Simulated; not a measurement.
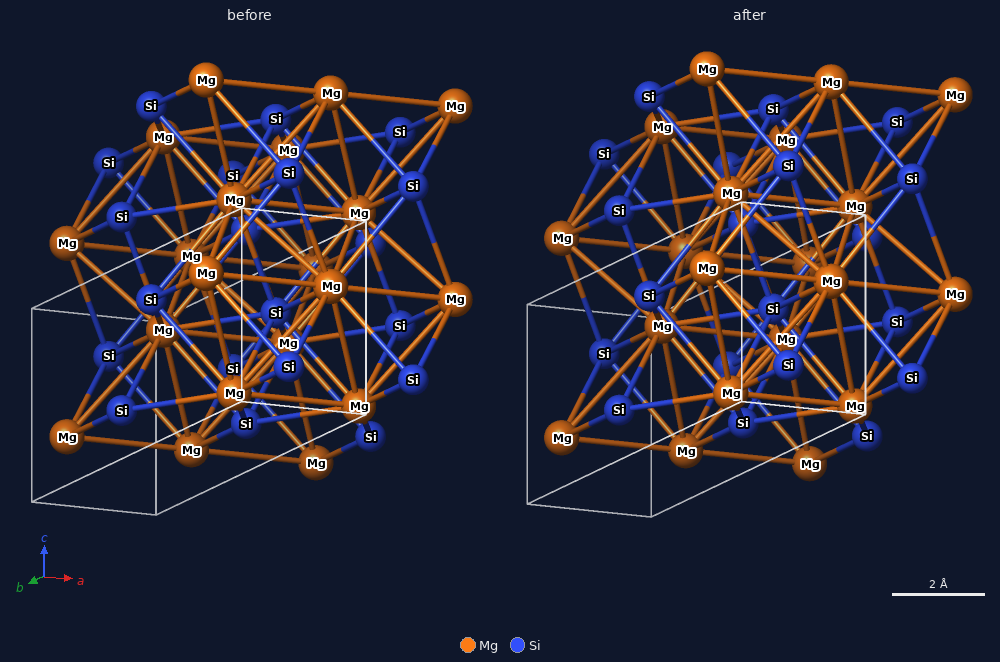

Left: a symmetric starting cell of MgSi. Right: the same structure after one change, at the same scale. A ball-and-stick model of the conventional cell (2 times the calculation's cell), repeated 2 × 1 × 2 with one cell outlined, seen from a free direction. Lengths and directions refer to the drawn axes.

Computed with DFT PBEsol, scalar-relativistic, plane waves, PAW. Set-up: plane-wave cutoff 420 eV; k-point mesh 14 × 14 × 10; occupations gaussian; smearing width 0.1 eV; no spin polarisation.

What distinguishes the right structure from the left one?

Answer. The cell is strained by +3.2 % along c, +2.1 % along b, −0.4 % along a (volume +4.9 %) and the Mg atoms are displaced by 0.09 Å relative to the cell. No relaxation follows. The starting cell wasn't computed here and needn't be at equilibrium, so the pressure needn't be due to the change alone.

And its effect?

Answer. Some distances before and after: Mg–Mg 3.179 → 3.343 Å, Mg–Si 2.832 → 2.981 Å, Mg–Si 2.998 → 2.963 Å, Mg–Si 2.845 → 2.872 Å. The space group stays Cmcm (No. 63). The pressure is −3.7 GPa (not all of it need come from the change, since the unchanged cell can be under pressure at this level too). The principal stresses (compression positive) are −2.9 GPa along a, −3.5 GPa along c, −4.8 GPa along b. The largest forces, 0.1 eV/Å, act on 2 Mg atoms of the calculation's cell. The forces point straight back along the displacements (cosine −0.99).

The PBEsol single point behind this (4 atoms in its input) took 45 s on one thread (processor not recorded). Command: `dft run input.yaml --threads 1 --pin off --max-ram 1331MiB --backend cpu --events-out ev --progress --plain --runs-dir out`. The program was a development build.
